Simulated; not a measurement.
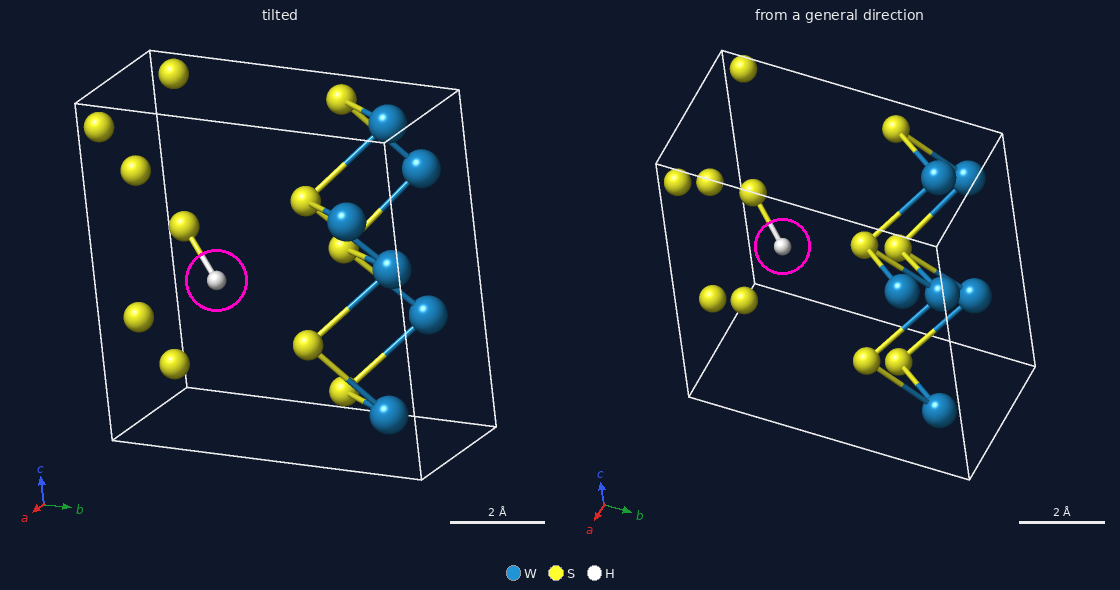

Ball-and-stick drawing of the structure, looking slightly off an axis and from a general direction. The frame is the supercell; atoms at its boundary are shown with their periodic copies. The host is WS2, in a cell of 15 sites, and the cell carries a charge of -1. A ring marks the defect's site.

**Identify the point defect.**

An interstitial hydrogen atom. It is bonded to one S at about 1.5 Å. Some metal-metal contacts may not be counted.

The atoms were relaxed in the host's cell with DFT PBE, scalar-relativistic, plane waves, PAW.

Run time: a run of the PBE relaxation behind this (16 atoms in its input) took 94 s on 4 threads of Arm Neoverse V1, with a peak memory of 1.2 GiB. The machine was shared, and the program was a development build.
